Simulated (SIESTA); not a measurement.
## MgTe: 7 runs along one coordinate

System: MgTe (F-43m, 2 atoms in the cell).
Method: Kohn-Sham DFT of a periodic cell, PBEsol, PseudoDojo 0.4 standard, converted to PSML, no spin polarisation (SIESTA 5.4.2).

The 7 runs differ only in the geometry, by an even scaling of the cell at fixed fractional positions. The structure derives from a Materials Project entry.

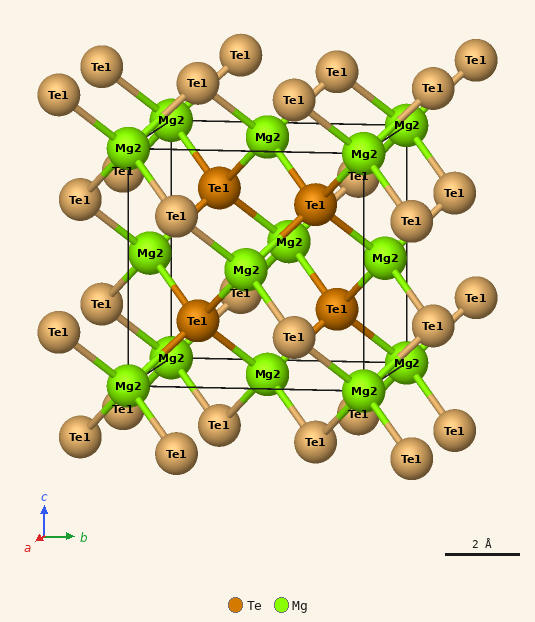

Figure 1. The structure of run 4 (ball-and-stick view of the cell 4 times as large as that of the calculation, set on its symmetry axes, seen slightly off an axis; neighbours outside the cell are drawn fainter; atoms are numbered from 1 in the order of the input). An atom can appear more than once, as a periodic image.

## Input of run 4
```
SystemName                      MgTe
SystemLabel                     MgTe
NumberOfSpecies                 2
NumberOfAtoms                   2
%block ChemicalSpeciesLabel
  1  52 Te
  2  12 Mg
%endblock ChemicalSpeciesLabel

LatticeConstant                 1.0 Ang
%block LatticeVectors
     0.0000000000     3.2319988239     3.2319988239
     3.2319988239     0.0000000000     3.2319988239
     3.2319988239     3.2319988239     0.0000000000
%endblock LatticeVectors
AtomicCoordinatesFormat         Fractional
%block AtomicCoordinatesAndAtomicSpecies
     0.2500000000     0.2500000000     0.2500000000  1  Te
     0.0000000000     0.0000000000     0.0000000000  2  Mg
%endblock AtomicCoordinatesAndAtomicSpecies

%block kgrid.MonkhorstPack
    7   0   0  0.0
    0   7   0  0.0
    0   0   7  0.0
%endblock kgrid.MonkhorstPack
XC.Functional                   GGA
XC.Authors                      PBEsol
PAO.BasisSize                   DZP
PAO.EnergyShift                 0.003 Ry
Mesh.Cutoff                     800 Ry
OccupationFunction              FD
ElectronicTemperature           0.05 eV
MaxSCFIterations                120
SCF.MustConverge                false
SCF.Mixer.Method                Pulay
SCF.Mixer.Weight                0.25
SCF.Mixer.History               8
SCF.DM.Tolerance                5.0e-05
SCF.H.Tolerance                 1.0e-03 eV
WriteForces                     true
Charge.Mulliken                 end
%block PAO.Basis
  Te 4
  n=5 0 2
    5.613 0.000
  n=5 1 2
    7.253 0.000
  n=4 2 2
    3.260 0.000
  n=5 2 1
    7.253
  Mg 4
  n=2 0 2
    2.604 0.000
  n=3 0 2
    8.229 0.000
  n=2 1 2
    2.943 0.000
  n=3 1 1
    8.229
%endblock PAO.Basis
```

Command:
```bash
siesta < MgTe.fdf > MgTe.out 2>&1
```

Lattice vectors (Å) and fractional positions of run 4:
```
   0.000000    3.231999    3.231999
   3.231999    0.000000    3.231999
   3.231999    3.231999    0.000000
Te  0.250000  0.250000  0.250000
Mg  0.000000  0.000000  0.000000
```

Run 3 differs from it as follows:
```diff
-     0.0000000000     3.2319988239     3.2319988239
-     3.2319988239     0.0000000000     3.2319988239
-     3.2319988239     3.2319988239     0.0000000000
+     0.0000000000     3.2103069030     3.2103069030
+     3.2103069030     0.0000000000     3.2103069030
+     3.2103069030     3.2103069030     0.0000000000
```

## Results, with one run withheld

| run | volume per atom (Å³) | free energy per atom, from the lowest run given (meV) | pressure (GPa) | gap on the mesh (eV) |
| --- | --- | --- | --- | --- |
| 1 | 31.735 | 16.07 | 2.62 | 2.61 |
| 2 | 32.410 | 7.09 | 1.66 | 2.51 |
| 3 | 33.086 | ? | ? | ? |
| 4 | 33.761 | 0.00 | 0.07 | 2.32 |
| 5 | 34.436 | 1.17 | −0.61 | 2.23 |
| 6 | 35.111 | 5.93 | −1.23 | 2.15 |
| 7 | 35.787 | 12.24 | −1.75 | 2.07 |

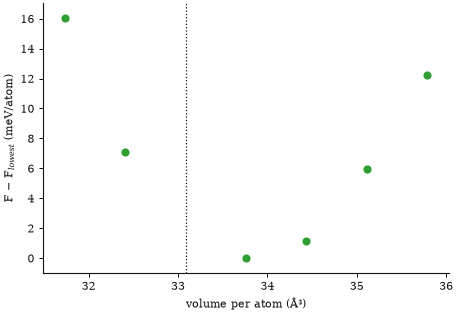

Figure 2. Free energy per atom of the runs given; the dotted line marks run 3.

Fit the runs given and predict run 3.

A cubic polynomial in V^(−2/3) (the Birch–Murnaghan form), fitted to the 6 runs given, misses them by at most 0.32 meV per atom. With x = V^(−2/3) − 0.09562 Å⁻², it reads F = 0.018785 − 122.43 x + 9.5867e+05 x² + 1.9621e+06 x³ (meV per atom). At run 3 it gives 1.76 meV per atom, and the run itself gives 1.88. The slope of the fit gives a pressure −dF/dV of 0.81 GPa there, and the run prints 0.83 GPa. The fit has its minimum at 33.786 Å³ per atom, where V d²F/dV² gives 37 GPa: the bulk modulus at this level, since symmetry fixes the shape and the positions. The gap on the mesh goes, without turning, from 2.61 eV in run 1 to 2.07 eV in run 7; run 3 has 2.41 eV. These are gaps of this functional on this mesh, which can miss the band edges; they aren't the measured gap.

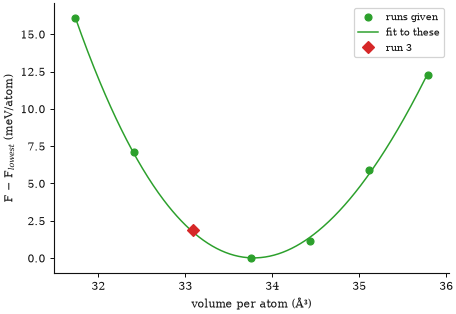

Figure 3. The fit and the withheld run.

## Some lines of the output (run 3)
```
[...]
outcell: Cell volume (Ang**3)        :     66.1713
stepf: Fermi-Dirac step function
siesta: Etot    =     -4462.752457
siesta: FreeEng =     -4462.752457
        iscf     Eharris(eV)        E_KS(eV)     FreeEng(eV)     dDmax    Ef(eV) dHmax(eV)
siesta: E_KS(eV) =            -4462.9414
siesta: E_KS - E_eggbox =     -4462.9414
siesta: Etot    =     -4462.941357
siesta: FreeEng =     -4462.941357
siesta:         Fermi =      -4.095952
siesta: Cell volume =         66.171298 Ang**3
    Orbital volume contribution        =           1.936112 eV
```

Notes: Points of doubt noted for this run: mulliken charges mean little with such far-reaching orbitals. With a small basis of atomic orbitals these values can differ much from converged plane-wave results.

Time and hardware: 7 timed runs behind this (PBEsol single point; inputs of 2 atoms) took 14 to 18 s of wall time each (median 15 s), on one thread of AMD EPYC 9R45 (Zen 5). The hosts were shared with other jobs.
